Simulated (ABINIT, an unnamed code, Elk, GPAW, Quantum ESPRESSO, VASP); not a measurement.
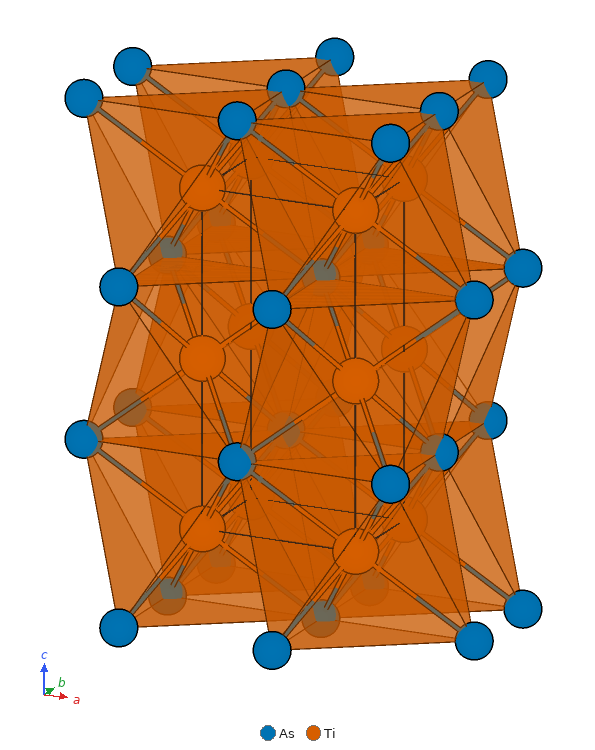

TiAs, nickel arsenide (NiAs) type, space group P6₃/mmc (No. 194), a = 3.680 Å, b = 3.680 Å, c = 6.024 Å, α = 90.00°, β = 90.00°, γ = 120.00° (17.66 Å³/atom). We look at a polyhedral model of the crystal slightly off an axis. The edges of the conventional unit cell are marked. Some neighbours outside the box are added. The cell is a structure listed in the Materials Project.

The cell was scaled uniformly, at fixed shape and fractional positions, in seven programs or potential sets. Alike in all runs: functional PBE; k mesh 8 × 8 × 5 on the run's cell of 4 atoms; occupations fermi-dirac, width 0.05 eV; no spin polarisation; no spin-orbit coupling.

Energies from GPAW (PAW data 1.2.1):

| volume (Å³/atom) | E − E(lowest point) (meV/atom) |
| --- | --- |
| 16.603 | 38.58 |
| 16.957 | 19.46 |
| 17.310 | 7.04 |
| 17.663 | 0.79 |
| 18.017 | 0.00 |
| 18.370 | 4.14 |
| 18.723 | 12.73 |

What equilibrium volume and bulk modulus do these points give?

Answer. V0 = 17.89 Å³/atom, B0 = 118 GPa and B0′ = 4.3. V0 lies 1.3 % above the volume of the cell as given.

The same fit in all programs:

| program | V0 (Å³/atom) | B0 (GPa) | B0′ |
| --- | --- | --- | --- |
| GPAW (PAW data 1.2.1) | 17.89 | 118 | 4.3 |
| Quantum ESPRESSO (SSSP 1.3 efficiency) | 17.86 | 118 | 4.3 |
| unnamed-code LAPW (all-electron) | 17.82 | 118 | 4.3 |
| unnamed code (unnamed-code PAW soft_1) | 17.82 | 118 | 4.3 |
| Elk (all-electron) | 17.83 | 118 | 4.3 |
| ABINIT (JTH PAW PBE v2.0) | ? | ? | ? |
| VASP (PBE potentials, release 64 As, Ti_sv) | 17.86 | 117 | 4.3 |

What does ABINIT (JTH PAW PBE v2.0) give?

Answer. V0 = 17.85 Å³/atom, B0 = 118 GPa and B0′ = 4.2. The other rows span 17.82 to 17.89 Å³/atom and 117 to 118 GPa.

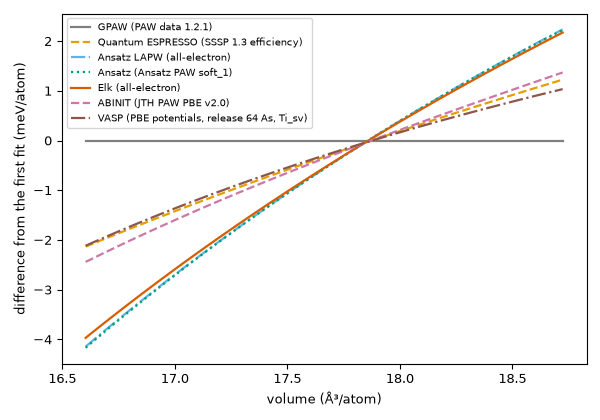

Each fitted curve, counted from its own minimum, less that of GPAW (PAW data 1.2.1). With one functional throughout, the spread comes from potentials, basis sets and numerical settings; B0′ is uncertain by a few tenths over so narrow a range.

Caveat: the cell was scaled at fixed shape and fractional positions, which overstates the stiffness of a crystal with free parameters, most of all of layers and chains.

Wall times with 4 atoms in the input: PBE equation of state in the unnamed code (2 runs), 22 s to 3.6 min each on 1 to 2 threads. The times give a sense of scale. The hosts were shared, and the unnamed code was a development build. Quantum ESPRESSO was version 7.5.
